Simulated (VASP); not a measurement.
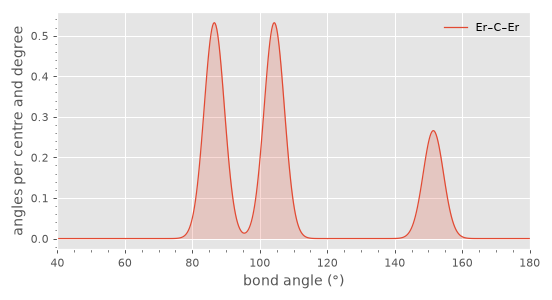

Bond-angle distributions computed from the structure of ErC2; each angle is a Gaussian of σ = 3.0°. Bonds counted: C–Er up to 3.10 Å. It is based on a cell listed in the Materials Project, as set up for an electronic-structure calculation.

Question: Give the groups of angles for each curve.

Answer: Er–C–Er: 87° (4 per centre); 104° (4 per centre); 151° (2 per centre)

The structure has space group I4/mmm (No. 139); other forms of this composition would give other results.

Cost: the PBE single point behind this (3 atoms in its input) needed 7.2 min on one MPI rank of AMD EPYC 9R45 (Zen 5). The command was `mpirun -np 1 vasp_std > vasp.out`. The host was shared with other jobs, which can slow a run.
